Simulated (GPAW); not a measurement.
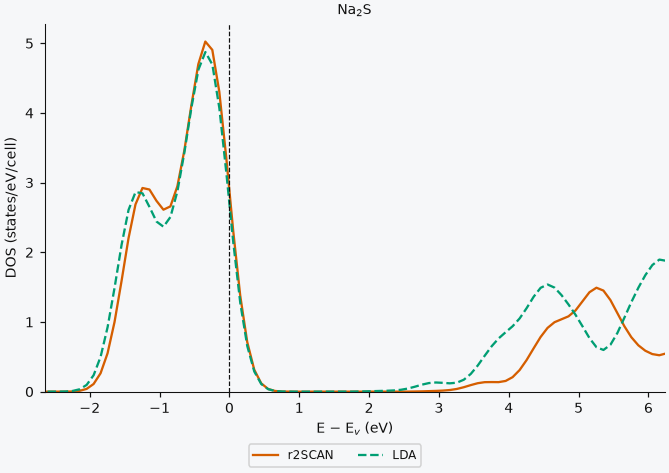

Total densities of states of antifluorite-type Na₂S, space group Fm-3m (No. 225), 3 atoms in the primitive cell (cubic a = 6.547 Å), by two methods on the same cell. The DOS curves are built from the levels of the k mesh with Gaussians 0.55 eV wide, which also blur the band edges; ripples of that width can come from the mesh. Each is counted from its own valence-band top.

Q: How do the methods compare?

A: r2SCAN gives a gap of 3.02 eV and LDA gives a gap of 2.24 eV.

Settings. r2SCAN: GPAW PAW data sets (gpaw-data 1.2.1), no spin polarisation, no spin-orbit coupling, 7×7×7 k mesh, 800 eV cutoff, Fermi-Dirac smearing of 0.05 eV (GPAW). LDA: the program's PAW data sets (release 1.2.1) made for this functional, no spin polarisation, no spin-orbit coupling, 7×7×7 k mesh, 800 eV cutoff, Fermi-Dirac smearing of 0.05 eV (GPAW).

Gaps are the smallest over all k points computed. LDA, GGA and most meta-GGA functionals understate gaps. r2SCAN: the PAW data sets were made with another functional.

Wall time of the runs with 3 atoms in the input: LDA band structure, 85 s; r2SCAN band structure, 4 min. They ran on one thread of Arm Neoverse V1. Each time covers all that its run computed. The hosts were shared, so the times are rough.
